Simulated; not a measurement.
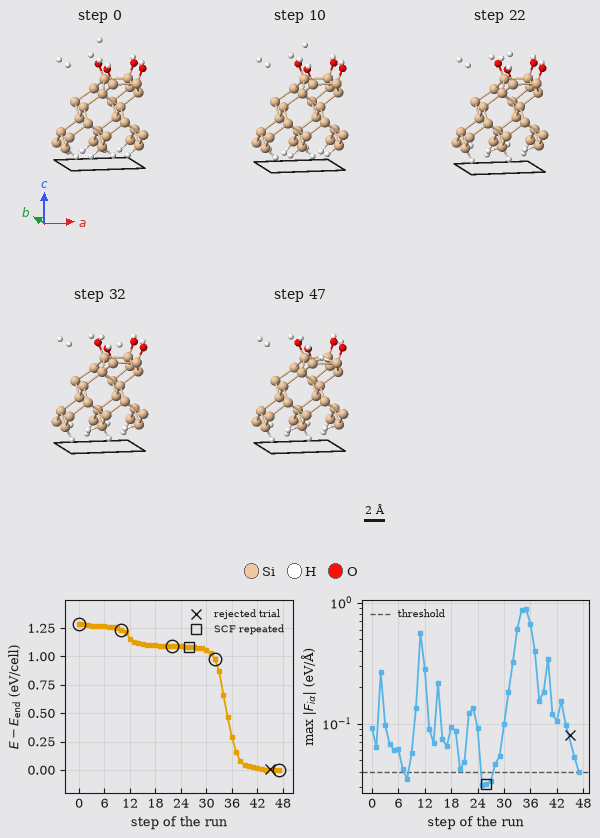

Frames of a constrained relaxation of a slab of composition Si24H13O4 (cut from the Fd-3m phase), marked on the history of the run. Style: ball-and-stick. Shown: the cell of the calculation, outlined in the plane, without the vacuum (origin shifted), slightly off an axis.

Case: 1 H a cell, anchor, over a top H site. The slab is the (1 0 0) face of Si with H on it. 12 atoms are held fixed.

All numbers below come from an electronic-structure code, DFT PBE+D3(BJ), scalar-relativistic, plane waves, PAW. (plane-wave cutoff 420 eV; k-point mesh 2 × 2 × 1; occupations gaussian; smearing width 0.05 eV; collinear spin; dipole correction; atoms relaxed in a fixed cell; force threshold 0.04 eV/Å; at most 100 steps)

Question: Describe the path.

Answer: After 45 accepted moves (47 points after the start) the energy has fallen by 1.287 eV per cell of the calculation. Largest force component left free by the constraints: 0.092 eV/Å at the start, 0.04 eV/Å at the end. The line search rejected the trial step at point 45 of the run, counted from 0. 1 step only repeated the SCF at the same geometry. The forces were under the threshold at step 8 (counted from 0), but the run went on from there. The largest move is that of an H atom, 4.60 Å at 35° to the normal (−c side). Largest moves by element: H 4.60 Å, O 0.24 Å, Si 0.09 Å. The cell doesn't change. Among the contacts that change: H–Si 6.051 → 1.834 Å, H–Si 5.201 → 1.759 Å, Si–Si 2.448 → 2.530 Å, Si–Si 2.356 → 2.319 Å. New near contacts form: H–Si (5.20 → 1.76 Å). Among the angles between lasting bonds that change: Si–Si–H 111.5° → 98.4°, Si–Si–H 111.2° → 98.2°, Si–Si–H 111.5° → 98.7°. The program noted that the starting moments weren't kept. From step 0 to 10: an H atom moves most (1.61 Å), energy −56.6 meV per cell of the calculation. From step 10 to 22: an H atom moves most (1.16 Å), energy −0.139 eV per cell of the calculation. From step 22 to 32: an H atom moves most (1.60 Å), energy −0.114 eV per cell of the calculation. From step 32 to 47: an H atom moves most (1.41 Å), energy −0.978 eV per cell of the calculation.

| step | E − E(0), meV/atom | largest force component, eV/Å | note |
| --- | --- | --- | --- |
| 0 | 0.00 | 0.0920 |  |
| 1 | -0.09 | 0.0640 |  |
| 2 | -0.23 | 0.2662 |  |
| 3 | -0.38 | 0.0968 |  |
| 4 | -0.45 | 0.0682 |  |
| 5 | -0.50 | 0.0604 |  |
| 6 | -0.54 | 0.0614 |  |
| 7 | -0.60 | 0.0419 |  |
| 8 | -0.69 | 0.0351 |  |
| 9 | -0.90 | 0.0568 |  |
| 10 | -1.38 | 0.1359 |  |
| 12 | -3.23 | 0.2847 |  |
| 14 | -4.04 | 0.0693 |  |
| 16 | -4.49 | 0.0740 |  |
| 18 | -4.62 | 0.0940 |  |
| 20 | -4.71 | 0.0422 |  |
| 22 | -4.76 | 0.1215 |  |
| 24 | -4.87 | 0.0917 |  |
| 26 | -4.94 | 0.0315 | same geometry, SCF repeated |
| 28 | -5.11 | 0.0461 |  |
| 29 | -5.30 | 0.0540 |  |
| 31 | -6.33 | 0.1810 |  |
| 33 | -10.21 | 0.6087 |  |
| 35 | -20.13 | 0.8848 |  |
| 37 | -27.50 | 0.3997 |  |
| 39 | -30.34 | 0.1841 |  |
| 41 | -30.75 | 0.1193 |  |
| 43 | -31.18 | 0.1543 |  |
| 45 | -31.27 | 0.0805 | rejected |
| 47 | -31.40 | 0.0397 |  |

Limits of the set-up: the k-point mesh may be coarse for a cell with partly filled bands; the periodic images lie only 7.7 Å apart, so the values are limited by the cell's size.

Time and hardware: the PBE+D3(BJ) relaxation behind this (41 atoms in its input) took 17 min of wall time on 4 threads of Intel Xeon 6975P-C (Granite Rapids), with a peak memory of 4.4 GiB. Command: `dft run input.yaml --threads 4 --pin off --max-ram 10240MiB --backend cpu --events-out ev --progress --plain --runs-dir out`. The host was shared, so the time is rough. The program was a development build.
